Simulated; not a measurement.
Consider this structure.

```
Al Cu
1.0
     6.05238    0.00000    0.00000
     0.00000    6.29447    0.00000
     0.00000    0.00000    4.88323
Al Cu
8 4
Direct
  0.15872 0.65872 0.50000
  0.84128 0.65872 0.00000
  0.84128 0.34128 0.50000
  0.15872 0.34128 0.00000
  0.65872 0.15872 0.00000
  0.34128 0.15872 0.50000
  0.34128 0.84128 0.00000
  0.65872 0.84128 0.50000
  0.00000 0.00000 0.75000
  0.00000 0.00000 0.25000
  0.50000 0.50000 0.25000
  0.50000 0.50000 0.75000
```

### Describe what this structure looks like.

The structure is one of Al$_{2}$Cu. Symmetry: Ibam (No. 72), body-centred orthorhombic lattice. The cell comprises 4 formula units: 8 Al, 4 Cu. Coordination numbers (contacts within bonding distance): Al 7 and Cu 10.

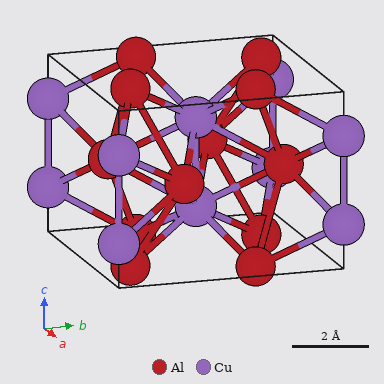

The structure above is drawn in ball-and-stick style and viewed slightly off an axis. One conventional unit cell is framed, with atoms on its boundary repeated.

The structure was taken from a structure as deposited in the Crystallography Open Database. The cell was then strained or its atoms displaced on purpose. It was run through an electronic-structure code as a DFT input.

Run time: the PBE single point behind this (6 atoms in its input) took 65 s of wall time on one thread of AMD EPYC 7R43 (Zen 3), with a peak memory of 0.82 GiB. Launch command: `dft run input.yaml --threads 1 --pin off --max-ram 2560MiB --backend cpu --events-out ev --progress --plain --runs-dir out`. The host was shared, so the time is rough. The program was a development build.
